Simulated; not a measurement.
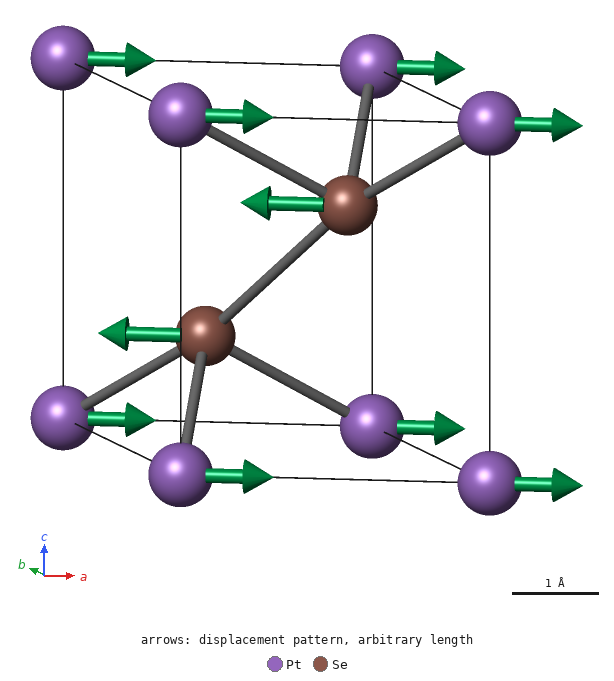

Normal modes of a crystal of PtSe2 relaxed at 20 GPa, space group P-3m1 (No. 164), at the zone centre. The optical levels lie at 184 (×2), 241, 254 (×2), 257 cm⁻¹. One mode is drawn. The green arrows are the displacements of the atoms (eigenvector over the root of the mass), of arbitrary overall length and sign. Style: ball-and-stick. Shown: the cell of the calculation, slightly off an axis.

Method: DFT LDA, scalar-relativistic, plane waves, PAW. Set-up: plane-wave cutoff 420 eV; k-point mesh 12 × 12 × 8; occupations fermi dirac; smearing width 0.15 eV; target pressure 20 GPa; no spin polarisation.

The frequencies depend somewhat on the k-mesh and the smearing.

Question: Which of these frequencies is the drawn mode's?

Answer: The level at 254 cm⁻¹. This is the E_u mode (doubly degenerate; one member of the set is drawn), optical level 3 of 4, counted from below, infrared-active by symmetry. The Se sublattice moves against the Pt sublattice, along a; the kinetic energy is shared as Se 55 %, Pt 45 %. The crystal is a metal, so free carriers screen the infrared response.

The LDA phonon run behind this needed 4.6 min (wall time) on one thread of AMD EPYC 7R43 (Zen 3), with a peak memory of 1.7 GiB. The command was `dft run input.yaml --threads 1 --pin off --max-ram 3072MiB --backend cpu --events-out ev --progress --plain --runs-dir out`. The host was shared with other jobs. The program was a development build.
